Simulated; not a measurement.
System: Ag, space group Fm-3m (No. 225).

Input file:
```
crystal:
  lattice:
    - [0.0, 2.0602507598, 2.0602507598]
    - [2.0602507598, 0.0, 2.0602507598]
    - [2.0602507598, 2.0602507598, 0.0]
  atoms:
    - { symbol: Ag, position: [0.0, 0.0, 0.0] }
basis:
  ecutwfc: 420
kpoints:
  mp_grid: { grid: [20, 20, 20] }
hamiltonian:
  xc: pbe
scf:
  occupations: { method: fermi_dirac, width: 0.15 }
output:
  eigenvalues: true
phonons:
  method: dfpt
  eigenvectors: true
  qmesh: [2, 2, 2]
  temperatures: { t_max: 1000, t_step: 100 }
  qpath:
    path:
      - [[0.0, 0.0, 0.0], [0.5, 0.0, 0.5], [0.625, 0.25, 0.625]]
      - [[0.375, 0.375, 0.75], [0.0, 0.0, 0.0], [0.5, 0.5, 0.5], [0.5, 0.25, 0.75], [0.5, 0.0, 0.5]]
    npoints: 8
```

Launched with:
```bash
dft run input.yaml --threads 1 --pin off --max-ram 3072MiB --backend cpu --events-out ev --progress --plain --runs-dir out
```

How it was computed, with an electronic-structure code: harmonic phonon frequencies at the irreducible points of a q mesh with atoms at rest in the given cell, q in fractions of the reciprocal cell vectors, no long-range term at q = 0, imaginary frequencies are negative, the first points where there are many; plane waves with PAW datasets. Level: PBE, no spin polarisation.

- wave cutoff: 420 eV
- k mesh: 20×20×20
- occupations: Fermi–Dirac
- smearing width: 0.15 eV
- volume relative to the relaxed cell: 0.98
- phonon method: linear response
- q mesh: 2×2×2

Describe the result: the phonon frequencies at several wave vectors (in fractions of the reciprocal vectors of the given cell).

No frequency is imaginary, so the structure is stable to these displacements at the wave vectors computed. The highest mode among the wave vectors computed lies at 167.4 cm⁻¹, at (0 0 −0.5).

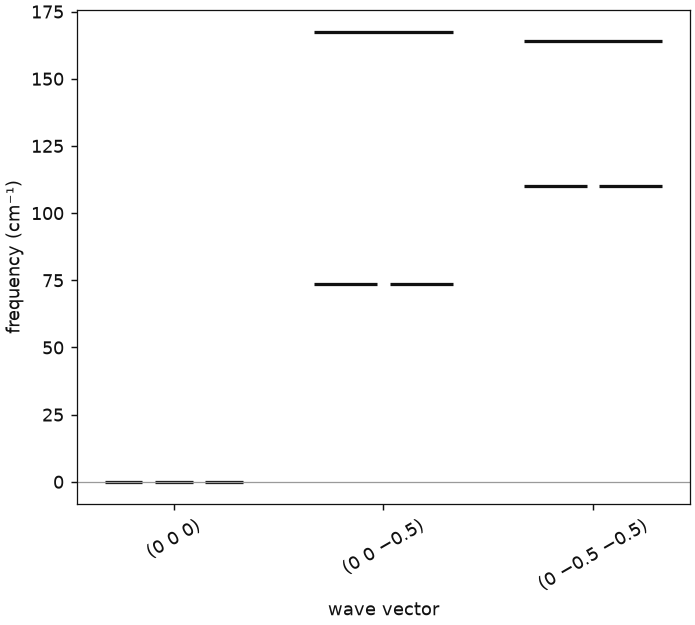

Imaginary frequencies are drawn as negative.

Note: metal sensitive to the k mesh.

The PBE phonon run behind this took 70 s of wall time on one thread of Intel Xeon Platinum 8488C (Sapphire Rapids), with a peak memory of 1.4 GiB. The host was shared, and the program was a development build.
